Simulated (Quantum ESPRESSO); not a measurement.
# AlPt3 (Pm-3m) in Quantum ESPRESSO: reference runs

How does AlPt3 come out in PBE? The cell is run as given.

Everything below comes from runs of Quantum ESPRESSO 7.5. Logs are shortened: lines on timing, memory, paths and dates and some standing lists are left out, and cuts for length are marked.

### 1 The crystal as given

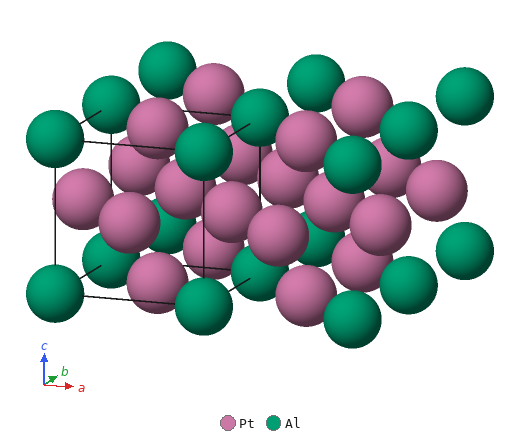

The structure, seen slightly off an axis (platinum pink, aluminium teal).

The cell comes from a database or a generator and needn't be the stable form of this composition.

### 2 Single point, PBE

Contents of pw.in:

```
&CONTROL
  calculation = 'scf'
  prefix = 'pwscf'
  outdir = './tmp'
  pseudo_dir = './pseudo'
  tprnfor = .true.
  tstress = .true.
  disk_io = 'low'
/
&SYSTEM
  ibrav = 0
  nat = 4
  ntyp = 2
  ecutwfc = 55
  ecutrho = 440
  nbnd = 35
  occupations = 'smearing'
  smearing = 'fd'
  degauss = 0.00367493
/
&ELECTRONS
  conv_thr = 8d-10
  electron_maxstep = 120
  mixing_beta = 0.5
/
ATOMIC_SPECIES
Pt   195.0840 pt_pbe_v1.4.uspp.F.UPF
Al    26.9815 Al.pbe-n-kjpaw_psl.1.0.0.UPF
CELL_PARAMETERS angstrom
   3.8899317400    0.0000000000    0.0000000000
   0.0000000000    3.8899317400    0.0000000000
   0.0000000000    0.0000000000    3.8899317400
ATOMIC_POSITIONS crystal
Pt     0.5000000000    0.0000000000    0.5000000000
Pt     0.5000000000    0.5000000000    0.0000000000
Pt     0.0000000000    0.5000000000    0.5000000000
Al     0.0000000000    0.0000000000    0.0000000000
K_POINTS automatic
7 7 7 0 0 0
```

Contents of pp_density.in:

```
&INPUTPP
  prefix = 'pwscf'
  outdir = './tmp'
  filplot = 'density.dat'
  plot_num = 0
/
&PLOT
  nfile = 1
  filepp(1) = 'density.dat'
  iflag = 3
  output_format = 6
  fileout = 'density.cube'
/
```

Contents of pp_potential.in:

```
&INPUTPP
  prefix = 'pwscf'
  outdir = './tmp'
  filplot = 'potential.dat'
  plot_num = 11
/
&PLOT
  nfile = 1
  filepp(1) = 'potential.dat'
  iflag = 3
  output_format = 6
  fileout = 'potential.cube'
/
```

Potentials or basis: SSSP 1.3 efficiency PBE.

Run with:

```
$ OMP_NUM_THREADS=1 mpirun -n 2 pw.x -nk 2 -in pw.in > pw.out
$ OMP_NUM_THREADS=1 mpirun -n 1 pp.x -in pp_density.in > pp_density.out
$ OMP_NUM_THREADS=1 mpirun -n 1 pp.x -in pp_potential.in > pp_potential.out
```

pw.out:

```text
This program is part of the open-source Quantum ESPRESSO suite
     for quantum simulation of materials; please cite
         "P. Giannozzi et al., J. Phys.:Condens. Matter 21 395502 (2009);
         "P. Giannozzi et al., J. Phys.:Condens. Matter 29 465901 (2017);
         "P. Giannozzi et al., J. Chem. Phys. 152 154105 (2020);
     in publications or presentations arising from this work. More details at

     file Al.pbe-n-kjpaw_psl.1.0.0.UPF: wavefunction(s)  3S 3P renormalized
     Message from routine setup:
     using ibrav=0 with symmetry is DISCOURAGED, use correct ibrav instead

     K-points division:     npool     =       2
     Subspace diagonalization in iterative solution of the eigenvalue problem:
     a serial algorithm will be used

     G-vector sticks info
     --------------------
     sticks:   dense  smooth     PW     G-vecs:    dense   smooth      PW
     Sum        1893     949    277                62093    21975    3431

     Using Slab Decomposition

     bravais-lattice index     =            0
     lattice parameter (alat)  =       7.3509  a.u.
     unit-cell volume          =     397.2122 (a.u.)^3
     number of atoms/cell      =            4
     number of atomic types    =            2
     number of electrons       =        51.00
     number of Kohn-Sham states=           35
     kinetic-energy cutoff     =      55.0000  Ry
     charge density cutoff     =     440.0000  Ry
     scf convergence threshold =      8.0E-10
     mixing beta               =       0.5000
     number of iterations used =            8  plain     mixing
     Exchange-correlation= SLA  PW   PBX  PBC
                           (   1   4   3   4   0   0   0)

     celldm(1)=   7.350906  celldm(2)=   0.000000  celldm(3)=   0.000000
     celldm(4)=   0.000000  celldm(5)=   0.000000  celldm(6)=   0.000000

     crystal axes: (cart. coord. in units of alat)
               a(1) = (   1.000000   0.000000   0.000000 )
               a(2) = (   0.000000   1.000000   0.000000 )
               a(3) = (   0.000000   0.000000   1.000000 )

     reciprocal axes: (cart. coord. in units 2 pi/alat)
               b(1) = (  1.000000  0.000000  0.000000 )
               b(2) = (  0.000000  1.000000  0.000000 )
               b(3) = (  0.000000  0.000000  1.000000 )

     PseudoPot. # 1 for Pt read from file:
     pt_pbe_v1.4.uspp.F.UPF
     Pseudo is Ultrasoft + core correction, Zval = 16.0
     Generated by new atomic code, or converted to UPF format
     Using radial grid of  985 points,  6 beta functions with:
                l(1) =   0
                l(2) =   0
                l(3) =   1
                l(4) =   1
                l(5) =   2
                l(6) =   2
     Q(r) pseudized with  8 coefficients,  rinner =    1.300   1.300   1.300
                                                       1.300   1.300

     PseudoPot. # 2 for Al read from file:
     Al.pbe-n-kjpaw_psl.1.0.0.UPF
     Pseudo is Projector augmented-wave + core cor, Zval =  3.0
     Generated using "atomic" code by A. Dal Corso  v.5.1
     Shape of augmentation charge: PSQ
     Using radial grid of 1135 points,  6 beta functions with:
                l(1) =   0
                l(2) =   0
                l(3) =   1
                l(4) =   1
                l(5) =   2
                l(6) =   2
     Q(r) pseudized with 0 coefficients

     atomic species   valence    mass     pseudopotential
     Pt               16.00   195.08400     Pt( 1.00)
     Al                3.00    26.98150     Al( 1.00)

     48 Sym. Ops., with inversion, found

   Cartesian axes

     site n.     atom                  positions (alat units)
         1        Pt     tau(   1) = (   0.5000000   0.0000000   0.5000000  )
         2        Pt     tau(   2) = (   0.5000000   0.5000000   0.0000000  )
         3        Pt     tau(   3) = (   0.0000000   0.5000000   0.5000000  )
         4        Al     tau(   4) = (   0.0000000   0.0000000   0.0000000  )

     number of k points=    20  Fermi-Dirac smearing, width (Ry)=  0.0037
                       cart. coord. in units 2pi/alat
        k(    1) = (   0.0000000   0.0000000   0.0000000), wk =   0.0058309
        k(    2) = (   0.0000000   0.0000000   0.1428571), wk =   0.0349854
        k(    3) = (   0.0000000   0.0000000   0.2857143), wk =   0.0349854
        k(    4) = (   0.0000000   0.0000000   0.4285714), wk =   0.0349854
        k(    5) = (   0.0000000   0.1428571   0.1428571), wk =   0.0699708
        k(    6) = (   0.0000000   0.1428571   0.2857143), wk =   0.1399417
[... 12 lines left out ...]
        k(   19) = (   0.2857143   0.4285714   0.4285714), wk =   0.1399417
        k(   20) = (   0.4285714   0.4285714   0.4285714), wk =   0.0466472

     Dense  grid:    62093 G-vectors     FFT dimensions: (  50,  50,  50)

     Smooth grid:    21975 G-vectors     FFT dimensions: (  36,  36,  36)

     Initial potential from superposition of free atoms

     starting charge      49.4977, renormalised to      51.0000

     negative rho (up, down):  5.707E-01 0.000E+00
     Starting wfcs are   40 randomized atomic wfcs
     Checking if some PAW data can be deallocated...

     Self-consistent Calculation

     iteration #  1     ecut=    55.00 Ry     beta= 0.50
     Davidson diagonalization with overlap
     ethr =  1.00E-02,  avg # of iterations =  3.9

     negative rho (up, down):  5.290E-01 0.000E+00

     total energy              =    -670.48293767 Ry
     estimated scf accuracy    <       3.90139874 Ry

     iteration #  2     ecut=    55.00 Ry     beta= 0.50
     Davidson diagonalization with overlap
     ethr =  7.65E-03,  avg # of iterations =  2.0

     negative rho (up, down):  5.368E-01 0.000E+00

     total energy              =    -671.56098706 Ry
     estimated scf accuracy    <       1.16020014 Ry

     iteration #  3     ecut=    55.00 Ry     beta= 0.50
     Davidson diagonalization with overlap
     ethr =  2.27E-03,  avg # of iterations =  1.8

     negative rho (up, down):  5.310E-01 0.000E+00

     total energy              =    -671.78811044 Ry
     estimated scf accuracy    <       0.01773507 Ry

     iteration #  4     ecut=    55.00 Ry     beta= 0.50
     Davidson diagonalization with overlap
     ethr =  3.48E-05,  avg # of iterations =  4.2

     negative rho (up, down):  5.316E-01 0.000E+00

     total energy              =    -671.79123542 Ry
     estimated scf accuracy    <       0.00040921 Ry

     iteration #  5     ecut=    55.00 Ry     beta= 0.50
     Davidson diagonalization with overlap
     ethr =  8.02E-07,  avg # of iterations =  4.5

     negative rho (up, down):  5.316E-01 0.000E+00

     total energy              =    -671.79128183 Ry
     estimated scf accuracy    <       0.00005915 Ry

     iteration #  6     ecut=    55.00 Ry     beta= 0.50
     Davidson diagonalization with overlap
     ethr =  1.16E-07,  avg # of iterations =  1.9

     negative rho (up, down):  5.317E-01 0.000E+00

     total energy              =    -671.79128530 Ry
     estimated scf accuracy    <       0.00000388 Ry

     iteration #  7     ecut=    55.00 Ry     beta= 0.50
     Davidson diagonalization with overlap
     ethr =  7.61E-09,  avg # of iterations =  2.6

     negative rho (up, down):  5.317E-01 0.000E+00

     total energy              =    -671.79128607 Ry
     estimated scf accuracy    <       0.00000005 Ry

     iteration #  8     ecut=    55.00 Ry     beta= 0.50
     Davidson diagonalization with overlap
     ethr =  1.07E-10,  avg # of iterations =  4.4

     negative rho (up, down):  5.318E-01 0.000E+00

     total energy              =    -671.79128612 Ry
     estimated scf accuracy    <          5.9E-09 Ry

     iteration #  9     ecut=    55.00 Ry     beta= 0.50
     Davidson diagonalization with overlap
     ethr =  1.16E-11,  avg # of iterations =  2.0

     negative rho (up, down):  5.318E-01 0.000E+00

     End of self-consistent calculation

          k = 0.0000 0.0000 0.0000 (  2777 PWs)   bands (ev):

   -33.3867 -33.3867 -33.3867 -33.1563 -33.1563 -33.1563 -33.0405 -33.0405
   -33.0405   8.8727  12.2339  13.6118  13.6118  13.6118  13.6179  13.6179
    17.0861  17.0861  17.0861  18.6356  18.6356  19.6859  19.7577  19.7577
    19.7577  20.1904  20.1904  20.1904  25.6827  26.7802  26.7802  28.5967
    28.5967  28.5967  31.6054

          k = 0.0000 0.0000 0.1429 (  2737 PWs)   bands (ev):

   -33.3772 -33.3772 -33.3706 -33.1591 -33.1591 -33.1570 -33.0586 -33.0474
   -33.0474   9.1291  12.4036  13.5637  13.6866  13.7367  13.7367  13.8450
    16.8644  16.8644  16.9572  18.2609  18.6392  18.9687  18.9687  19.0043
    19.4427  20.1911  21.1698  21.1698  25.3783  26.7763  27.1558  28.7191
    28.7191  29.5790  30.3301

          k = 0.0000 0.0000 0.2857 (  2741 PWs)   bands (ev):

   -33.3531 -33.3531 -33.3250 -33.1681 -33.1681 -33.1586 -33.1089 -33.0632
   -33.0632   9.8676  12.7586  13.3465  13.8772  14.0792  14.0792  14.4710
    16.4140  16.4140  16.6478  17.2050  17.9464  18.0758  18.0758  18.5044
    18.9022  20.1926  22.6385  22.6385  24.2792  26.8057  27.9061  27.9061
    28.6216  28.7625  31.1429

          k = 0.0000 0.0000 0.4286 (  2750 PWs)   bands (ev):

   -33.3292 -33.3292 -33.2578 -33.1804 -33.1804 -33.1799 -33.1598 -33.0753
   -33.0753  10.9773  12.1911  13.5398  14.0628  14.4802  14.4802  15.2269
    16.0099  16.0099  16.3695  16.4774  17.1626  17.4761  17.4761  17.7870
    18.8026  20.1939  23.6409  24.3582  24.3582  26.1968  26.1968  26.9860
    27.5227  29.5739  32.7014

          k = 0.0000 0.1429 0.1429 (  2738 PWs)   bands (ev):

   -33.3828 -33.3676 -33.3422 -33.1762 -33.1612 -33.1446 -33.0831 -33.0552
   -33.0437   9.3786  12.5682  13.6624  13.7058  13.8108  13.9226  13.9428
    16.3634  16.6899  17.2295  17.7887  18.2649  18.4747  18.6621  19.2273
    19.5357  19.8824  21.0100  21.8532  25.5275  26.5977  27.5578  27.9873
    29.0499  29.7348  30.5260

          k = 0.0000 0.1429 0.2857 (  2731 PWs)   bands (ev):

   -33.3684 -33.3427 -33.2952 -33.2021 -33.1689 -33.1371 -33.1207 -33.0730
   -33.0552  10.0975  12.9216  13.4952  13.8805  14.1010  14.2883  14.4508
    15.8516  16.3478  16.7201  17.1380  17.5851  17.9376  18.3246  18.6309
    18.9852  19.7272  21.8059  23.1498  24.5254  26.3162  27.1972  28.3616
    29.1546  29.7639  31.0344
[... 83 lines left out ...]
   -33.4320 -33.2806 -33.2806 -33.2553 -33.1668 -33.1668 -33.0834 -33.0534
   -33.0534  11.3858  12.7724  13.9374  13.9374  14.4430  15.1912  15.1912
    15.5444  15.6746  15.6746  16.9561  17.4236  17.4236  17.8515  17.8515
    19.6659  19.8213  21.3520  21.3520  24.8820  24.9523  24.9523  29.4575
    29.7155  29.7155  31.0982

          k = 0.2857 0.2857 0.4286 (  2726 PWs)   bands (ev):

   -33.4432 -33.3009 -33.2938 -33.2710 -33.1650 -33.1098 -33.0681 -33.0643
   -33.0580  11.9652  12.6195  13.3246  14.0472  14.7690  15.3860  15.4924
    15.6259  15.7094  15.9033  16.5909  17.2942  17.4928  17.9942  17.9966
    18.8813  19.5763  21.3630  21.4605  23.4627  24.0683  26.2424  28.0385
    30.2517  30.5953  32.7205

          k = 0.2857 0.4286 0.4286 (  2725 PWs)   bands (ev):

   -33.4676 -33.3259 -33.2977 -33.2964 -33.1267 -33.0907 -33.0641 -33.0632
   -33.0430  11.9772  12.7825  13.1756  13.5408  15.3120  15.3937  15.7395
    15.9938  16.0048  16.1453  16.5285  17.3444  17.4410  17.9555  18.2795
    18.7471  19.3597  20.5725  20.8014  23.6227  24.7105  24.9018  26.5641
    31.0289  32.5167  33.3111

          k = 0.4286 0.4286 0.4286 (  2743 PWs)   bands (ev):

   -33.5015 -33.3266 -33.3251 -33.3251 -33.0840 -33.0840 -33.0431 -33.0431
   -33.0426  11.7149  12.8197  13.0799  13.0799  15.5998  15.5998  15.8092
    16.1491  16.6439  16.6439  17.2818  17.2818  17.5325  18.0411  18.0411
    19.0322  19.7313  19.9555  19.9555  23.4314  24.0991  24.0991  25.0145
    33.1261  33.1261  33.9740

     the Fermi energy is    19.5801 ev

!    total energy              =    -671.79128612 Ry
     estimated scf accuracy    <          5.0E-10 Ry
     smearing contrib. (-TS)   =      -0.00170113 Ry
     internal energy E=F+TS    =    -671.78958498 Ry

     The total energy is F=E-TS. E is the sum of the following terms:
     one-electron contribution =    -120.90012123 Ry
     hartree contribution      =     101.75099989 Ry
     xc contribution           =    -173.53531180 Ry
     ewald contribution        =    -444.44855894 Ry
     one-center paw contrib.   =     -34.65659291 Ry

     convergence has been achieved in   9 iterations

     negative rho (up, down):  5.318E-01 0.000E+00

     Forces acting on atoms (cartesian axes, Ry/au):

     atom    1 type  1   force =     0.00000000    0.00000000    0.00000000
     atom    2 type  1   force =     0.00000000    0.00000000    0.00000000
     atom    3 type  1   force =     0.00000000    0.00000000    0.00000000
     atom    4 type  2   force =     0.00000000    0.00000000    0.00000000

     Total force =     0.000000     Total SCF correction =     0.000000

     Computing stress (Cartesian axis) and pressure

     negative rho (up, down):  5.318E-01 0.000E+00
          total   stress  (Ry/bohr**3)                   (kbar)     P=       48.34
   0.00032861   0.00000000   0.00000000           48.34        0.00        0.00
   0.00000000   0.00032861   0.00000000            0.00       48.34        0.00
   0.00000000   0.00000000   0.00032861            0.00        0.00       48.34

=------------------------------------------------------------------------------=
   JOB DONE.
=------------------------------------------------------------------------------=
```

Run time: 27 s. Hardware: 2 MPI ranks of Intel Xeon Platinum 8375C at 2.90GHz (Ice Lake), shared host; peak memory 0.36 GiB.

Results:

- Free energy: -9140.1861 eV
- Pressure: 4.8 GPa
- Band gap on the k mesh: none (metal or under the smearing width)

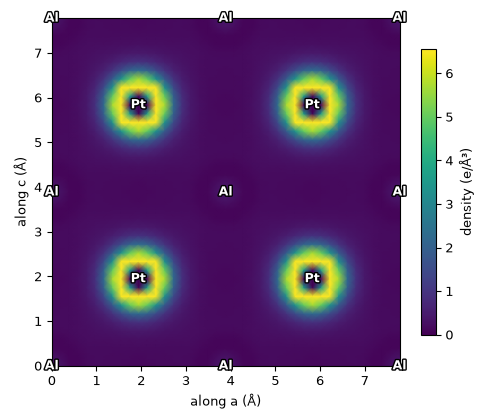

Electron density as the program wrote it (valence pseudo-density) in the ac plane at y = 0.000 (fractional), which holds Pt and Al.

The run has no spin-orbit coupling, so splittings on Pt are missing.
